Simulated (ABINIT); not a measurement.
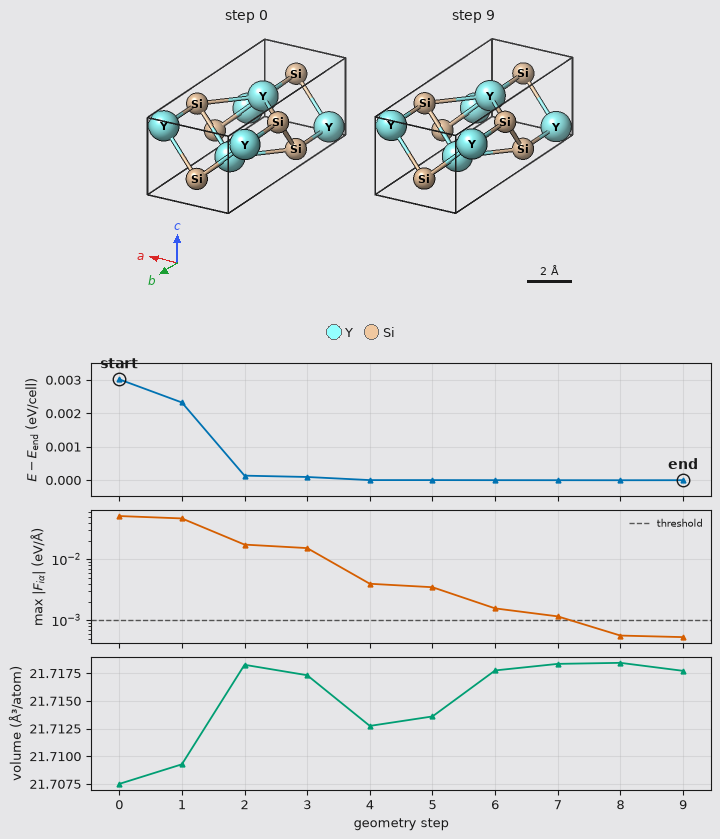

First and last geometry of a relaxation of a crystal of YSi (set up in Cmcm), with the history of the run. The picture is a ball-and-stick view of the conventional cell (2 times the calculation's cell), seen from a free direction. Lengths and directions refer to the drawn axes.

The run lets cell and atoms move.

All numbers below come from ABINIT 10.8.3, Kohn-Sham DFT of a periodic cell, PBE, spin-orbit coupling, JTH PAW PBE v2.0.

Input
```
# Pseudopotentials
pp_dirpath "./"
pseudos "Y.GGA_PBE-JTH.xml, Si.GGA_PBE-JTH.xml"

# Structure
acell 3*1.0 Angstrom
rprim
     2.1432990152    -5.2837738283     0.0000000000
     2.1432990152     5.2837738283     0.0000000000
     0.0000000000     0.0000000000     3.8336549400
ntypat 2
znucl 39 14
natom 4
typat 1 1 2 2
chkprim 0
chksymtnons 0
tolsym 1.0e-6
xred
   0.8593721800   0.1406278200            1/4
   0.1406278200   0.8593721800            3/4
   0.5755238800   0.4244761200            1/4
   0.4244761200   0.5755238800            3/4

# Plane-wave basis
ecut 16.0
pawecutdg 32.0
pawxcdev 0
ecutsm 0.5

# k points
kptopt 4
ngkpt 5 5 5
nshiftk 1
shiftk 0.0 0.0 0.0

# Exchange and correlation
ixc 11

# Bands and occupations
nband 38
occopt 3
tsmear 0.05 eV

# Spin
nspinor 2
nspden 1
pawspnorb 1

# SCF cycle
nstep 80
tolvrs 1.0e-10

# Output
iomode 3
prteig 0
prtebands 0
prtwf 0
prtden 0

# Relaxation
ionmov 2
optcell 2
ntime 50
tolmxf 2.0e-5
dilatmx 1.08
```

Run as
```bash
abinit run.abi > log 2>&1
```

Did the run converge, and what did it change?

Answer. The run was cut off at its time limit before it had confirmed the relaxation, so the last structure need not be the relaxed one. After 9 geometry steps the energy has fallen by 3.0 meV per cell of the calculation. The largest force component goes from 0.051 to 0.00053 eV/Å. Pressure: 0.03 GPa at the start and 0.00 GPa at the end. The largest moves relative to the cell, 0.006 Å, are those of Si atoms. By element the largest moves are Si 0.006 Å, Y 0.005 Å. The drawn cell changes at constant volume: a 4.287 → 4.268 Å (−0.4 %), b 10.568 → 10.545 Å (−0.2 %), c 3.834 → 3.861 Å (+0.7 %). Some distances before and after: Si–Si 2.494 → 2.510 Å, Si–Y 3.132 → 3.123 Å, Si–Y 3.000 → 2.992 Å, Y–Y 3.537 → 3.530 Å. The space group stays Cmcm (No. 63).

The PBE cell relaxation with spin-orbit coupling behind this (4 atoms in its input) was stopped at its time limit after 25 min of wall time on one thread of Intel Xeon 6975P-C (Granite Rapids). The host was shared with other jobs, which can slow a run.
